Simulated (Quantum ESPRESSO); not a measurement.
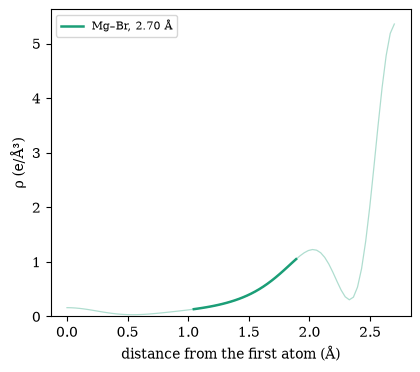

The picture shows: MgBr2. Valence charge density (pseudo) along straight lines between neighbouring atoms. Thin, pale parts lie inside the atomic spheres.

Space group P-3m1; not relaxed (largest force 0.4 eV/Å).

The calculation used Quantum ESPRESSO 7.5, Kohn-Sham DFT of a periodic cell, PBE, SSSP 1.3 efficiency PBE.

In a pseudopotential calculation such maps are meaningful between the atoms, not at the nuclei.

Question: What can be read from the curves?

Answer: Mg–Br (2.70 Å): ρ is about 0.27 e/Å³ halfway.

Time and hardware: the PBE single point behind this (3 atoms in its input) took 39 s (wall time) on one thread of Arm Neoverse V2. The host was shared, so the time is rough.
